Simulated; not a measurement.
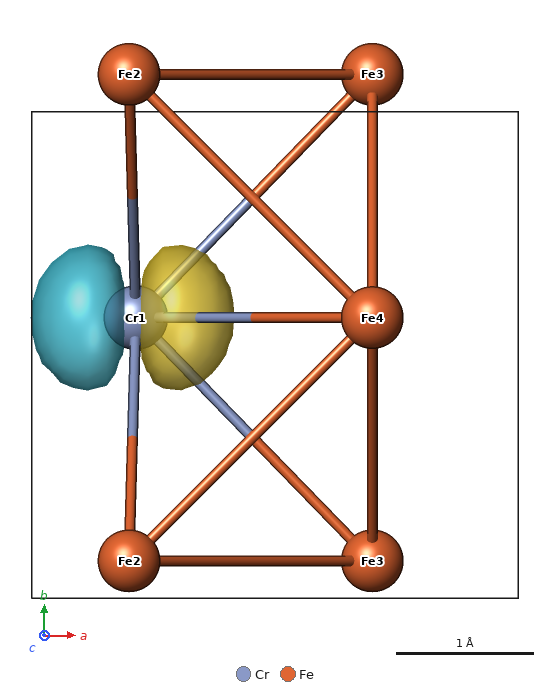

CrFe$_{3}$: one atom of the 4-atom cell (and its periodic copies) was moved a little. Density after less density before, yellow at +0.5 and cyan at −0.5 e/Å³, seen along the c axis; cell a = 3.56 Å, b = 3.56 Å, c = 3.56 Å, α = 90.00°, β = 90.00°, γ = 90.00°. The lobes lie largely inside the PAW sphere, where the density is a smoothed one.

Space group Pm-3m; the calculation finds a residual pressure of about 9 GPa at this fixed cell; spin-polarised. Net moment 3.8 μB in the 4-atom cell of the calculation; not all magnetic orders were tried. r2SCAN tends to overestimate the moments of metals. The cell comes from a database of computed structures, not from a measurement.

Level of theory: DFT r2SCAN, scalar-relativistic, plane waves, PAW.

Find the displaced atom and its direction.

Answer. Cr1 moved towards the yellow lobe, to the right in the picture. In the run the shift was 0.05 Å along [1 0 0] in the axes of the cell drawn.

What restoring force does the calculation give for this move?

Answer. The force on it changes by 0.53 eV/Å along the move, against it: a stiffness of about 11 eV/Å² for this sublattice shift.

Run times: 2.9 min (moved atom) and 67 s (base cell), on 2 threads of Intel(R) Xeon(R) Processor @ 2.70GHz, with other jobs on the host.
